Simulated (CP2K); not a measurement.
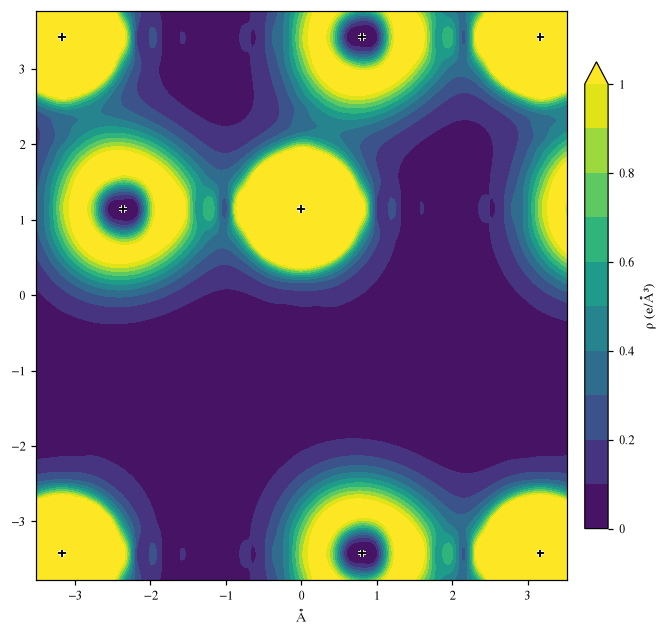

The valence electron density on a plane through atoms (crosses mark nuclei in the plane).

Method: CP2K, Kohn-Sham DFT of a periodic cell, PBEsol, GTH-PBE with UZH-TZVP basis (short-range sets on d metals).

Candidates:
A. MnS, a = 3.95 Å, b = 3.95 Å, c = 6.34 Å, α = 90.00°, β = 90.00°, γ = 120.00°. Space group P6₃mc; a cell that goes back to a database of computed crystals (as listed there, or changed since), not necessarily the ambient phase; spin-polarised.
B. Si2Ni, a = 5.41 Å, b = 5.41 Å, c = 5.41 Å, α = 90.00°, β = 90.00°, γ = 90.00°. Space group Fm-3m; spin-polarised, but the moments vanished.

Which candidate gave the map?

Candidate A: MnS on the (110) plane of the conventional cell, which holds Mn and S. Mn–S (2.36 Å): ρ is about 0.64 e/Å³ halfway. Mn–S (2.42 Å): ρ is about 0.44 e/Å³ halfway.

Run times: of two timed runs behind this (PBEsol single point; inputs of 3 to 4 atoms), the shorter took 33 s of wall time and the longer 3.2 min, on 1 to 4 threads or MPI ranks of Arm Neoverse V1. The hosts were shared with other jobs, which can slow a run.
